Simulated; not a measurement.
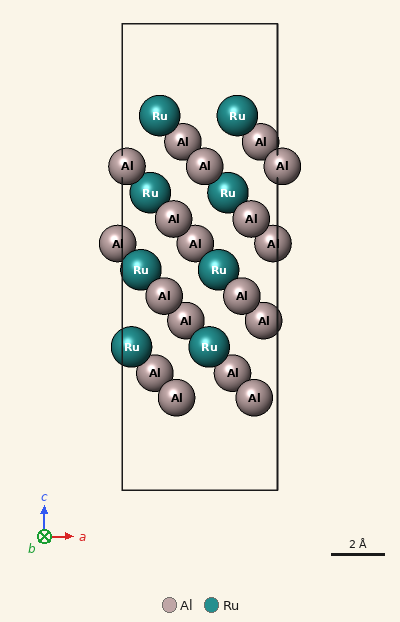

*The structure as given in the input (spheres-only view of the 2 × 1 repeat of the cell, with the vacuum cut short, along the b axis).*

Run report: Al₂Ru, single-point calculation

Al₂Ru (slab, 12 atoms in the cell), computed with DFT PBEsol, scalar-relativistic, plane waves, PAW, no spin polarisation.

The structure derives from a Materials Project entry. It belongs to a series of runs on one base structure; here: (1 0 1) slab cut from the bulk. Figures and captions count atoms from 1; the log counts them from 0 in places.

Input
```yaml
crystal:
  lattice:
    - [3.1213577632, 0.0, 0.0]
    - [-1.5606788816, 4.4914239899, 0.0]
    - [0.0, 0.0, 25.7095965364]
  atoms:
    - { symbol: Al, position: [0.7002399782, 0.4004799563, 0.2917198638] }
    - { symbol: Al, position: [0.420502198, 0.8410043959, 0.3279392671] }
    - { symbol: Ru, position: [0.1207421761, 0.2414843522, 0.3667510756] }
    - { symbol: Al, position: [0.8209821543, 0.6419643085, 0.405562884] }
    - { symbol: Al, position: [0.5412443741, 0.0824887481, 0.4417822874] }
    - { symbol: Ru, position: [0.2414843522, 0.4829687044, 0.4805940958] }
    - { symbol: Al, position: [0.9417243304, 0.8834486607, 0.5194059042] }
    - { symbol: Al, position: [0.6619865502, 0.3239731003, 0.5556253076] }
    - { symbol: Ru, position: [0.3622265283, 0.7244530566, 0.594437116] }
    - { symbol: Al, position: [0.0624665065, 0.124933013, 0.6332489244] }
    - { symbol: Al, position: [0.7827287263, 0.5654574525, 0.6694683278] }
    - { symbol: Ru, position: [0.4829687044, 0.9659374089, 0.7082801362] }
basis:
  ecutwfc: 420
kpoints:
  mp_grid: { grid: [12, 8, 1] }
hamiltonian:
  xc: pbesol
scf:
  occupations: { method: gaussian, width: 0.1 }
output:
  forces: true
  stress: true
  eigenvalues: true
  write_density: true
  write_potential: true
  elf: true
  volumetric_format: npy
efield:
  axis: 3
  dipole_correction: true
  ramp_width: 0.04
```

Command:
```bash
dft run input.yaml --threads 1 --pin off --max-ram 2560MiB --backend cpu --events-out ev --progress --plain --runs-dir out
```

What the program printed
```
Warning: crystal.symmetry: narrowed to the stabiliser of the k-point mesh — unitary ops 2 → 1; excluded 1 operation that carries a point of the 12×8×1 mesh (shift [0, 0, 0]) off the mesh (the run samples exactly the mesh kpoints.mp_grid names, as under crystal.symmetry.detect: false, and its converged state has the mesh's symmetry, not the crystal's; ε∞, the Born charges and the force constants of a linear response (`dielectric:` by the response, `phonons.method: dfpt`) are averaged over those of the crystal's operations that the state keeps within a tolerance, where `mesh_tensors`, `unaveraged_element` or `gamma_mean_max_change_ev_ang2` stands beside them; a row that `dielectric.field_direction` solves alone is averaged likewise, with nothing beside; a Γ-centred mesh of equal divisions is mapped onto itself by every operation and keeps the whole group, as does a half-shifted one under kpoints.further_shifts: images)
Engine: dft, x86_64-unknown-linux-gnu
Pseudopotentials: kind: paw
Pseudopotential: Al, paw, valence charge 3, recommended cutoff 420 eV (normal), Al.paw
Pseudopotential: Ru, paw, valence charge 16, recommended cutoff 420 eV (normal), Ru.paw
Functional definition: PBEsol
  exchange = pbesol_x
  correlation = pbesol_c
Crystal: 12 atoms, lattice volume = 360.432 Å³
Basis set: ecut = 420 eV, 6995 PW (Γ), exchange–correlation on 48×64×360 points (8 copies of the dense FFT grid, shifted against one another)
Bands: 56, of which v1, the nominal top of the filled ones, is band 44 counted from 1 (43 counted from 0)
Symmetry: 1 space group operations
k-points: 50 of 96 (time reversal used)
Non-local potential: Al, projectors of the file, l = 0: 2, l = 1: 2, l = 2: 1
Non-local potential: Ru, projectors of the file, l = 0: 3, l = 1: 2, l = 2: 2, l = 3: 1
PAW form: soft (Blöchl's): semilocal exchange-correlation on the pseudo side does not see the compensation charge
PAW frozen core: Al, regenerated for the run's functional, and the local potential with it (the file was generated under x = pbe(κ = 0.804, μ = 0.2195149727645171), c = pbe(β = 0.06672455060314922))
PAW frozen core: Ru, regenerated for the run's functional, and the local potential with it (the file was generated under x = pbe(κ = 0.804, μ = 0.2195149727645171), c = pbe(β = 0.06672455060314922))
PAW one-centre angular grid: Al, 110 points (default); XC on 64 Gauss nodes
PAW one-centre angular grid: Ru, 590 points (default); XC on 64 Gauss nodes
Initial density: superposition of atomic densities (neutral atoms: chi_scale 0, normalization atom), corrected by the library's trained network
Initial wavefunctions: pseudopotential atomic-orbital guess
Functional: x = pbesol(κ = 0.804, μ = 0.12345679012345678), c = pbesol(β = 0.046)
SCF iter   1: F=—  HF=-27464.699786 eV  |F-HF|=—  |Δ(HF+E_count)|=         —  Δρ=5.79e-3  dr2=3.67e-1  ethr=1.77e-3  p=0.006 e·Å  D=3.19e-3 V/Å  ΔV_dip=-0.08 eV  dr2_dipole=5.16e-2  V_vac-E_F(+/−)=4.13/4.21 eV  ⟨swp⟩=10.6  Hψ=14672  notcnv=0  defer=16
efield: sawtooth ramp at fractional position 0.9800 (placed from the atoms, in the widest stretch of the axis that holds none; the zero of the levels goes with the place), width 0.0400; the density the first Hamiltonian is built on has a dipole p = 0.006 e·Å; the dipole correction subtracts the counter field D = 3.19e-3 V/Å, which shifts the + side's vacuum level by -0.08 eV against the − side's; the planar-averaged density in the ramp window peaks in size at 2.8e-5 e/Å³
preconditioner: auto → LDOS  [metal: Δε(μ)=0.012 eV  Ē_g=5.739 eV  σ=0.100 eV  W_gap=0.07  n_scr=54 (ndim 8)  ℏωp=14.6 eV  f_vac=0.453  D(μ)=5.48/eV (n_scr^D=26)  β→1.0]
SCF iter   2: F=—  HF=-27464.693176 eV  |F-HF|=—  |Δ(HF+E_count)|=   6.61e-3  Δρ=5.02e-3  dr2=1.83e-1  ethr=4.17e-4  p=0.018 e·Å  D=9.18e-3 V/Å  ΔV_dip=-0.24 eV  dr2_dipole=4.50e-2  V_vac-E_F(+/−)=4.05/4.28 eV  ⟨swp⟩=2.3  Hψ=4669  notcnv=0  defer=236
SCF iter   3: F=—  HF=-27464.676456 eV  |F-HF|=—  |Δ(HF+E_count)|=   1.67e-2  Δρ=1.73e-3  dr2=1.96e-2  ethr=2.08e-4  p=0.020 e·Å  D=9.97e-3 V/Å  ΔV_dip=-0.26 eV  dr2_dipole=1.49e-3  V_vac-E_F(+/−)=4.05/4.30 eV  ⟨swp⟩=2.0  Hψ=3991  notcnv=0  defer=236
SCF iter   4: F=—  HF=-27464.674381 eV  |F-HF|=—  |Δ(HF+E_count)|=   2.07e-3  Δρ=4.07e-4  dr2=3.12e-3  ethr=2.22e-5  p=0.023 e·Å  D=1.15e-2 V/Å  ΔV_dip=-0.30 eV  dr2_dipole=8.43e-4  V_vac-E_F(+/−)=4.02/4.32 eV  ⟨swp⟩=3.2  Hψ=4582  notcnv=0  defer=236
SCF iter   5: F=—  HF=-27464.674393 eV  |F-HF|=—  |Δ(HF+E_count)|=   1.21e-5  Δρ=2.00e-4  dr2=3.79e-4  ethr=3.54e-6  p=0.026 e·Å  D=1.28e-2 V/Å  ΔV_dip=-0.33 eV  dr2_dipole=1.20e-4  V_vac-E_F(+/−)=4.00/4.33 eV  ⟨swp⟩=2.1  Hψ=3533  notcnv=0  defer=236
SCF iter   6: F=—  HF=-27464.674393 eV  |F-HF|=—  |Δ(HF+E_count)|=   2.60e-7  Δρ=6.35e-5  dr2=3.80e-5  ethr=4.31e-7  p=0.027 e·Å  D=1.35e-2 V/Å  ΔV_dip=-0.35 eV  dr2_dipole=1.26e-5  V_vac-E_F(+/−)=3.99/4.34 eV  ⟨swp⟩=2.1  Hψ=3721  notcnv=0  defer=236
SCF iter   7: F=—  HF=-27464.674380 eV  |F-HF|=—  |Δ(HF+E_count)|=   1.32e-5  Δρ=2.94e-5  dr2=8.03e-6  ethr=4.32e-8  p=0.027 e·Å  D=1.37e-2 V/Å  ΔV_dip=-0.35 eV  dr2_dipole=9.38e-7  V_vac-E_F(+/−)=3.99/4.34 eV  ⟨swp⟩=2.6  Hψ=4492  notcnv=0  defer=162
SCF iter   8: F=—  HF=-27464.674381 eV  |F-HF|=—  |Δ(HF+E_count)|=   9.49e-7  Δρ=1.15e-5  dr2=1.27e-6  ethr=9.13e-9  p=0.028 e·Å  D=1.38e-2 V/Å  ΔV_dip=-0.36 eV  dr2_dipole=2.80e-8  V_vac-E_F(+/−)=3.99/4.34 eV  ⟨swp⟩=2.1  Hψ=3792  notcnv=0  defer=162
SCF iter   9: F=—  HF=-27464.674381 eV  |F-HF|=—  |Δ(HF+E_count)|=   5.64e-7  Δρ=4.58e-6  dr2=1.54e-7  ethr=1.44e-9  p=0.028 e·Å  D=1.39e-2 V/Å  ΔV_dip=-0.36 eV  dr2_dipole=9.55e-10  V_vac-E_F(+/−)=3.99/4.34 eV  ⟨swp⟩=2.1  Hψ=3753  notcnv=0  defer=162
SCF iter  10: F=-27464.674382 eV  HF=-27464.674382 eV  |F-HF|=2.37e-8  |Δ(HF+E_count)|=   1.83e-7  Δρ=1.89e-6  dr2=2.29e-8  ethr=1.14e-10  p=0.028 e·Å  D=1.39e-2 V/Å  ΔV_dip=-0.36 eV  dr2_dipole=7.16e-12  V_vac-E_F(+/−)=3.99/4.34 eV  ⟨swp⟩=24.6  Hψ=25491  notcnv=0
SCF 1 converged in 10 iterations: F = -27464.674382 eV  dr2 = 2.29e-8
  greatest PAW one-centre occupation: 0.999 electrons in one spin orbital (limit 2), on the Ru atom at site 11 (counted from 0), in its partial waves of l = 0
```

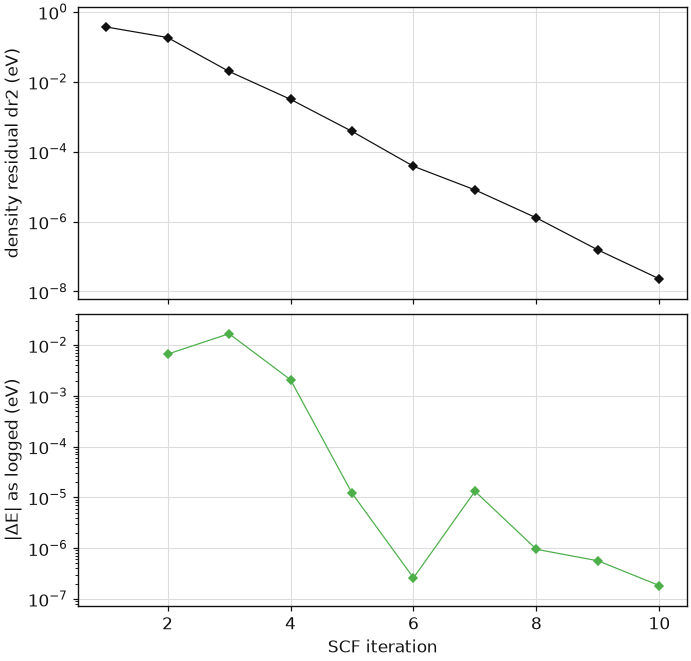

*Convergence of the self-consistent field: density residual dr2 and size of the energy change against the SCF iteration.*

The residual falls at every step.

```
WARN: The output density's exchange-correlation potential varies sharply where the density is thin. Do not read a vacuum level from v_tot or v_xc, or from such a field of the output density. On a cell that repeats whose density bears no net charge and no dipole along the vacuum's axis use v_es (v_loc + v_h of the components); under efield.dipole_correction with no amplitude use v_es + v_field, which holds any external_charges[].barrier, or the levels of the report's work_function block, which leave it out; under a non-zero efield.amplitude the vacuum is tilted and has no level; on a cell that repeats and bears such a dipole with no correction it is tilted too, and efield.dipole_correction with no amplitude gives each side of its ramp a level where efield: is served; in a cell that repeats whose density bears a net charge (total_charge, or a fill off its count) it is curved and has none; of a slab under crystal.periodic whose density bears no net charge use v_es, which has a level on each side, short of where the two are joined; of another it falls or rises all the way out and has none; of a slab beside external_charges read slab_vacuum_level instead, which it has where they leave it neutral. The grid or the basis barely resolves most such structure, and the values can differ between equally converged runs; as a rule a tighter scf.convergence.dr2_threshold does not remove it. Where the density itself ripples (under the LDA too) a higher basis.ecutwfc lessens it. The files hold the spikes' plane waves up to the density's cutoff. Files: v_tot_of_output_density and the like, and their columns of v_z.tsv (output.write_potential); v_xc_of_output_density and the like, and their columns of v_comp_z.tsv (output.write_potential_components). Measured: with its Gaussian average of σ = 0.25 Å subtracted twice, the exchange-correlation potential is over 0.1 eV at 264 of the grid points where the equally averaged density (valence and model cores) is under 1e-3 e/Å³, and 0.363 eV at the most among them, at an averaged density of 4.1e-8 e/Å³. The input density's (outcome.potential() and, of a run that writes arrays, v_tot and v_xc) is over 0.1 eV, so measured, at 56 points of its own thin density, 0.136 eV at the most. See output.write_potential in the manual, Limitations
SCF converged after 10 iterations
Free energy (F): -27464.674382 eV
Harris-Foulkes:  -27464.674382 eV  (|F-HF|=2.37e-8)
Internal energy: -27464.642362 eV  (E = F + TS)
E sigma→0 (E₀):  -27464.658372 eV
Entropy (-TS):   -0.032019 eV (-2.668 meV/atom)
Fermi energy:    4.198388 eV
Dipole field:    D = 0.013922 V/Å  (p = 0.027731 e·Å, saw-weighted, corrected)
Work function:   Φ+ = 3.9854 eV   Φ− = 4.3433 eV
Levels:          The Fermi level and band energies are counted from a zero that moves with the ramp; work functions are not
--- Per-component energies (eV) ---
  E_band       = -1419.981734
  E_kinetic    = 2258.222218
  E_local      = -72471.929050  (includes V_loc(G=0)·N_el)
  E_nonlocal   = 1468.960214
  E_hartree    = 34721.218628
  E_xc         = -1076.013189
  E_vxc        = -1191.518516  (∫ρ·V_xc dr)
  E_paw        = -17240.705306  (= ΣΔE_a)
  E_vpaw       = -925.448558  (= ΣTr[D̂ρ^β])
  E_aug_tail   = -0.000780  (compensation charges beyond the density's cutoff)
  E_efield     = 0.000193  (sawtooth field / dipole correction)
  E_vefield    = -0.692297  (∫n·V_field dr)
  E_ewald      = 24874.438415
  E_core_change = 1.166296  (= ΣΔE_core)
  E_smearing   = -0.032019  (= −TS)
  E_closure    = -0.000000  (closes the sum)
  Σ components = -27464.674382   (vs F -27464.674382, Δ=0.00e0)
--- Forces (eV/Å), atoms counted from 1 ---
  atom   1  Al     0.00050493     0.30579374     0.03887637
  atom   2  Al    -0.00044756    -0.00548720    -0.27684644
  atom   3  Ru     0.00008720    -0.49428955     0.16219380
  atom   4  Al    -0.00031297    -0.04596520     0.00825736
  atom   5  Al     0.00037287     0.14755533    -0.01149556
  atom   6  Ru    -0.00008032     0.02221398    -0.05056883
  atom   7  Al    -0.00011914    -0.05867148     0.17945376
  atom   8  Al     0.00029761     0.07860354     0.08368291
  atom   9  Ru    -0.00024254     0.00295125    -0.29902921
  atom  10  Al    -0.00050206    -0.34988439     0.92766138
  atom  11  Al     0.00191119     0.03144174     1.35650736
  atom  12  Ru    -0.00146795     0.36577032    -2.11865615
  max |Σ_I F_I| component: 3.67e-5 eV/Å
--- Stress (GPa, compression-positive) ---
       -2.213005       0.000668      -0.001020
        0.000668      -1.916006       0.421024
       -0.001020       0.421024      -1.017828
  P = ⅓ Tr σ = -1.7156 GPa (-17.156 kbar)
--- Band table (eV; the first three rows and the last of 50) ---
  k-point 0: bands = ["-68.3206", "-68.2275", "-68.2127", "-67.3777", "-38.4280", "-38.3710", "-38.3192", "-38.3139", "-38.3065", "-38.2856", "-38.2605", "-38.2475", "-38.1979", "-37.5855", "-37.3469", "-37.3237", "-6.5242", "-5.7416", "-4.5758", "-3.0077", "-1.9047", "-1.1334", "-0.9506", "-0.3395", "-0.0873", "0.4233", "0.5215", "0.8135", "0.9546", "1.3188", "1.5151", "1.8303", "1.9227", "2.0274", "2.2342", "2.3304", "2.4824", "2.5694", "2.6599", "2.8272", "2.9215", "3.5285", "3.8996", "3.9567", "4.2445", "4.3908", "5.1936", "5.5977", "6.2963", "6.6826", "7.2473", "7.5806", "7.7213", "8.1901", "8.2788", "8.4881"]
  k-point 1: bands = ["-68.3206", "-68.2275", "-68.2127", "-67.3777", "-38.4280", "-38.3710", "-38.3194", "-38.3139", "-38.3065", "-38.2857", "-38.2605", "-38.2475", "-38.1981", "-37.5855", "-37.3471", "-37.3237", "-6.4010", "-5.6231", "-4.4674", "-2.9558", "-1.8799", "-1.6345", "-1.0452", "-0.5085", "-0.2105", "0.3131", "0.4693", "0.6905", "1.1521", "1.4239", "1.5467", "1.8321", "1.9078", "2.0475", "2.2753", "2.3416", "2.4873", "2.5000", "2.6789", "2.8754", "2.9238", "3.4810", "3.8976", "3.9746", "4.2374", "4.4209", "5.0852", "5.4228", "6.3647", "6.9474", "7.1642", "7.5700", "7.9176", "8.0784", "8.3331", "8.5191"]
  k-point 2: bands = ["-68.3206", "-68.2275", "-68.2127", "-67.3776", "-38.4281", "-38.3710", "-38.3198", "-38.3139", "-38.3065", "-38.2862", "-38.2605", "-38.2474", "-38.1986", "-37.5855", "-37.3474", "-37.3237", "-6.0386", "-5.2765", "-4.1603", "-2.8886", "-2.4935", "-2.0134", "-1.4751", "-0.8400", "-0.5815", "0.2191", "0.4024", "0.7551", "1.1961", "1.5107", "1.6827", "1.8334", "1.8867", "2.1564", "2.3347", "2.4031", "2.4297", "2.5698", "2.7189", "2.8451", "2.9278", "3.2265", "3.8927", "4.0174", "4.1628", "4.2995", "4.6934", "5.1865", "6.4342", "7.2203", "7.5480", "7.6629", "8.1876", "8.3495", "8.3738", "8.6906"]
  k-point 49: bands = ["-68.3119", "-68.2187", "-68.2040", "-67.3694", "-38.5029", "-38.4389", "-38.4134", "-38.3922", "-38.3064", "-38.3005", "-38.2729", "-38.2340", "-38.1853", "-37.5737", "-37.4469", "-37.3355", "-2.7604", "-2.4693", "-2.3436", "-2.0437", "-1.8258", "-1.5973", "-1.2009", "-0.2596", "-0.2046", "-0.0586", "0.6062", "0.6389", "0.8527", "0.9377", "1.3030", "1.3695", "1.5045", "1.6974", "1.9632", "2.1713", "2.4720", "2.7914", "2.8575", "3.0928", "3.3270", "3.4902", "3.8554", "4.1522", "4.3338", "4.7483", "4.7978", "5.2758", "5.3497", "5.9138", "6.1419", "6.4305", "7.1093", "7.3334", "7.4069", "7.8925"]
```

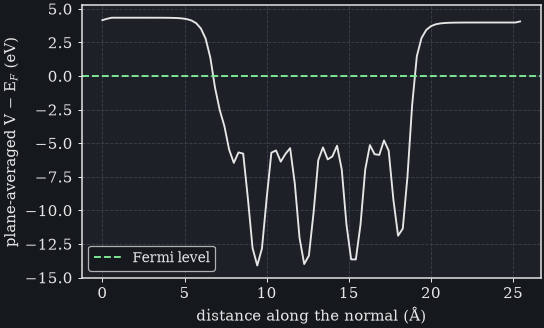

*Plane average of the electrostatic potential energy of an electron across the cell, from the Fermi level.*

The vacuum level lies 3.99 eV above the Fermi level on the upper side and 4.34 eV on the lower.

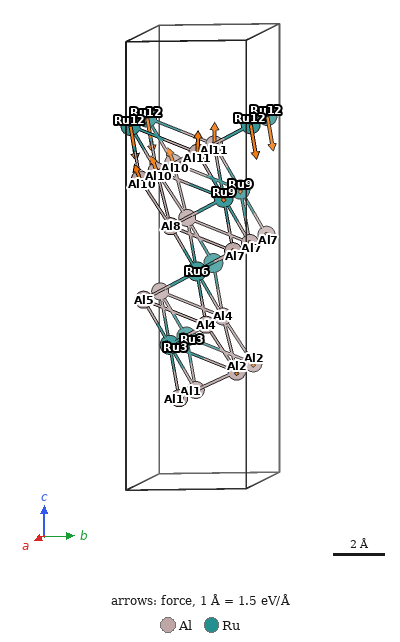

*Forces on the atoms as orange arrows (ball-and-stick view of the 2 × 1 repeat of the cell, with the vacuum cut short, seen slightly off an axis; atoms are numbered from 1 in the order of the input); the smallest are left out.*

The largest act on Ru12 (2.15 eV/Å); Al11 (1.36 eV/Å); Al10 (0.99 eV/Å). The geometry is not a stationary point of this energy.

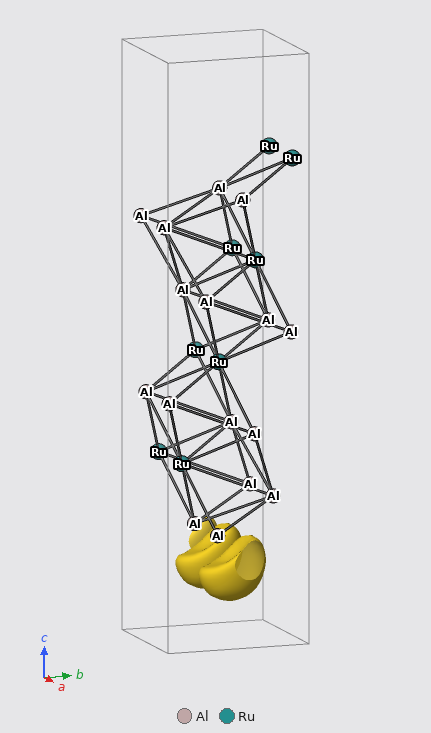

*Isosurface of the ELF at 0.8 (yellow), seen slightly off an axis. Only the valence region is drawn (cores and ρ < 0.01 e/Å³ removed). Sticks mark near contacts.*

Counts are for one cell; the picture repeats the cell along the surface.  Values along some short contacts: Al–Ru (2.58 Å): the ELF is about 0.40 at the midpoint (no localised pair between them). Al–Al (2.68 Å): the ELF is about 0.45 at the midpoint; no shared electron pair. The plotted fields are those of the smooth pseudo-waves, so they aren't physical inside the PAW spheres.

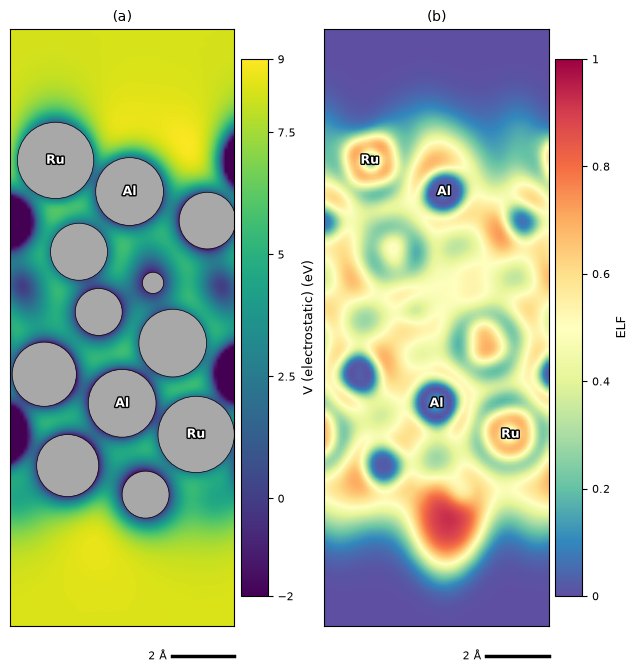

*(a) electrostatic potential (local pseudopotential plus Hartree) felt by an electron; (b) ELF on the (110) plane of the calculation cell, a cut from vacuum to vacuum. Grey discs, where drawn, cover atomic cores.*

Atoms in the plane: Ru and Al. Al–Ru (2.58 Å): the ELF is about 0.40 at the midpoint (no shared electron pair). The strong features right at Ru lie inside the PAW spheres (semicore, d or f shells) and say nothing about bonding.

Key numbers

| quantity | value |
| --- | --- |
| outcome | converged |
| electrons treated | 88 |
| free energy | −27464.6744 eV |
| work function, top face | 3.99 eV |
| work function, bottom face | 4.34 eV |
| Fermi energy | 4.198 eV |
| gap on the k-point mesh | none (metallic) |
| work function (upper face) | 3.99 eV |
| largest force (length of the vector) | 2.150 eV/Å |
| hardware | 1 thread of Oxide Virtual Turin-like (Zen 5), 32 GiB of memory available, shared host |
| wall time | 2 min |
| peak memory | 0.96 GiB |

Remarks

The program warns: the k-point mesh lowers the symmetry that the run can use; the exchange-correlation potential is rough where the density is thin.
